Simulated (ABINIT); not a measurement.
System: W (space group Fm-3m).

Computed with ABINIT 10.8.3: plane-wave DFT, no spin polarisation; energies at scaled volumes of the given cell, shape and fractions fixed, counted from the fit's minimum, third-order Birch-Murnaghan fit. All runs: no spin polarisation.

| setting | value |
| --- | --- |
| k mesh | 11×11×11 |
| occupations | Fermi–Dirac |
| smearing width | 0.05 eV |

Settings that differ: PBEsol: wave cutoff 435 eV, potentials JTH-PAW-PBE-v2.0; LDA: wave cutoff 435 eV, potentials JTH-PAW-LDA-v2.0; r2SCAN: wave cutoff 517 eV, potentials JTH-PAW-PBE-v2.0.

What does the calculation give for the energy against volume, with one curve for each functional? The cases: PBEsol; LDA; r2SCAN.

The fitted equilibrium volumes, smallest first, are LDA 15.729, PBEsol 16.036, r2SCAN 16.251 Å³/atom. The fitted bulk moduli, smallest first, are r2SCAN 305.7, PBEsol 313.1, LDA 322.4 GPa.

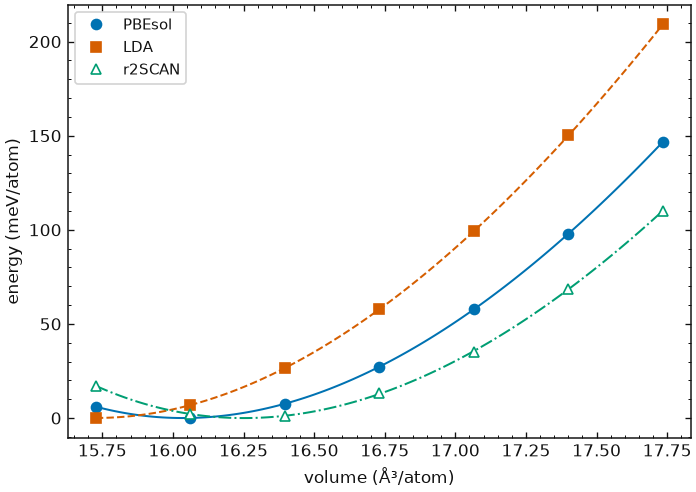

Caveats: the fit and the printed pressures may not fully agree, or the minimum may lie near the end of the range (LDA); pressures at fixed basis lie under the slope of the energies.

Wall-clock times: LDA equation of state, 22 s; PBEsol equation of state, 35 s; r2SCAN equation of state, 2.2 min. They ran on one thread of Arm Neoverse V2. Launch command: `abinit run.abi > log 2>&1`. This isn't a like-for-like benchmark. The hosts were shared with other jobs.
